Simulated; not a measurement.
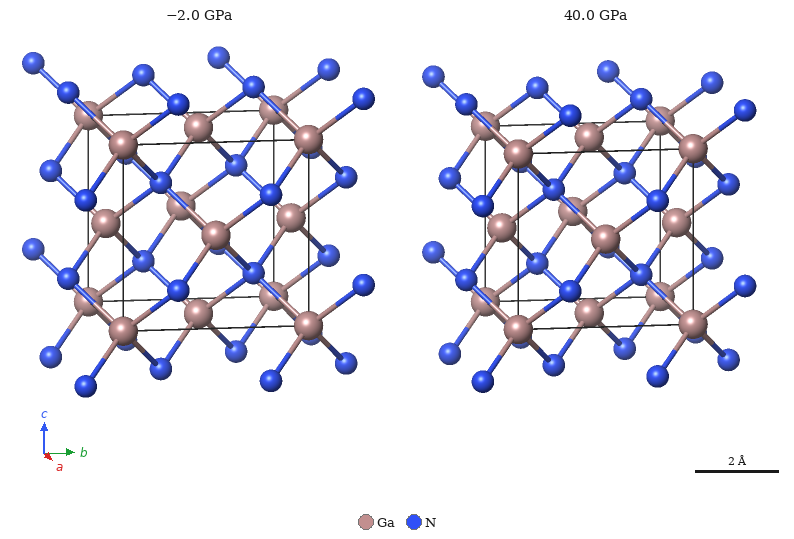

Solid GaN (set up in F-43m), relaxed (cell and atoms) at several target pressures. The picture shows the first and the last member. The picture is a ball-and-stick view of the conventional cell (4 times the calculation's cell), seen slightly off an axis. Lengths and directions refer to the drawn axes.

Computed with an electronic-structure code: DFT PBE, scalar-relativistic, plane waves, PAW. Set-up: plane-wave cutoff 420 eV; k-point mesh 10 × 10 × 10 at −2.0 to 20.0, 12 × 12 × 12 at 40.0 GPa; occupations gaussian; smearing width 0.02 eV; no spin polarisation; cell and atoms relaxed; force threshold 0.008 eV/Å.

```json
{"pressure (GPa)": "−2.0", "volume (Å³/atom)": "11.906", "a (Å)": "4.567", "band gap (eV)": "1.46"}
{"pressure (GPa)": "0.0", "volume (Å³/atom)": "11.763", "a (Å)": "4.548", "band gap (eV)": "1.54"}
{"pressure (GPa)": "2.0", "volume (Å³/atom)": "?", "a (Å)": "?", "band gap (eV)": "?"}
{"pressure (GPa)": "5.0", "volume (Å³/atom)": "11.444", "a (Å)": "4.507", "band gap (eV)": "1.72"}
{"pressure (GPa)": "10.0", "volume (Å³/atom)": "11.165", "a (Å)": "4.470", "band gap (eV)": "1.87"}
{"pressure (GPa)": "20.0", "volume (Å³/atom)": "10.703", "a (Å)": "4.408", "band gap (eV)": "2.14"}
{"pressure (GPa)": "40.0", "volume (Å³/atom)": "9.995", "a (Å)": "4.308", "band gap (eV)": "2.58"}
```

**One row is withheld. What does the calculation give there?**

Murnaghan's form V = V₀(1 + B′P/B₀)^(−1/B′), with V₀ = 11.763 Å³ from the row at zero pressure, fits the other rows with B₀ = 172 GPa and B′ = 4.12 (largest miss 0.006 Å³). At 2.0 GPa it gives 11.763 × (1 + 4.12 × 2.0/172)^(−1/4.12) = 11.630 Å³ per atom. The calculation gives 11.628 Å³/atom (a = 4.531 Å). The estimate is 0.002 Å³/atom too high. For the gap a parabola through the rows −2.0, 0.0, 5.0 gives 1.62 eV, and the calculation 1.61 eV (semilocal gaps, lower than measured ones as a rule). From the first member to the last: Ga–N 1.978 → 1.865 Å.

The whole series:

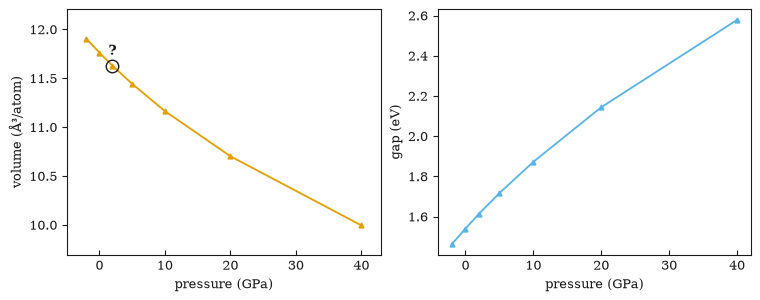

Cost: 7 of the runs behind this (inputs of 2 atoms) took 5.1 to 12 s of wall time each (median 6.8 s), on one thread of Arm Neoverse V2. Among them: PBE cell relaxation, 12 s. Launch command: `dft run input.yaml --threads 1 --pin off --max-ram 2560MiB --backend cpu --events-out ev --progress --plain --runs-dir out`. The hosts were shared, and the program was a development build.
